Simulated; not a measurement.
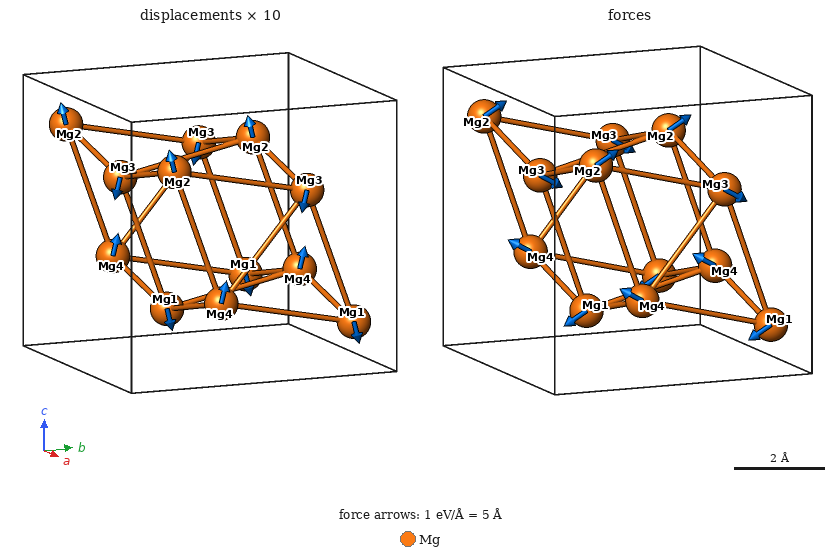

Left: a symmetric starting cell of Mg (made from another compound by putting Mg in place of Ca), with blue arrows for the displacements applied to it (without the part that the change of the cell carries along). Right: the displaced structure with the computed forces. Besides, the cell is strained by +3.1 % along a, +2.7 % along c, −3.1 % along b (volume +2.6 %). The picture is a ball-and-stick view of the conventional cell (2 times the calculation's cell), seen slightly off an axis. Lengths and directions refer to the drawn axes.

Method: DFT PBE, scalar-relativistic, plane waves, PAW. (plane-wave cutoff 420 eV; k-point mesh 10 × 10 × 8; occupations gaussian; smearing width 0.1 eV; no spin polarisation)

> Describe the distortion and the response.

Atoms are displaced by 0.05 Å relative to the cell: Mg1 0.05 Å along [0 1 −3]. No relaxation follows. The starting cell wasn't computed here and needn't be at equilibrium, so pressure and forces aren't due to the change alone. The pressure is −3.4 GPa (not all of it need come from the change, since the unchanged cell can be under pressure at this level too). The principal stresses (compression positive) are −3.8 GPa along c and −3.3 GPa across it. The largest forces, 0.13 eV/Å, act on Mg1, Mg2, Mg3 and Mg4; on Mg1 it points along [0 −2 −1]. The forces have little in common with the displacements (cosine 0.27). Among the bonded contacts that change: Mg–Mg 3.120 → 3.241 Å, Mg–Mg 3.203 → 3.113 Å, Mg–Mg 3.294 → 3.228 to 3.364 Å. The space group stays Cmce (No. 64).

Cost: the PBE single point behind this (4 atoms in its input) took 24 s (wall time) on one thread (processor not recorded). Command: `dft run input.yaml --threads 1 --pin off --max-ram 1331MiB --backend cpu --events-out ev --progress --plain --runs-dir out`. The program was a development build.
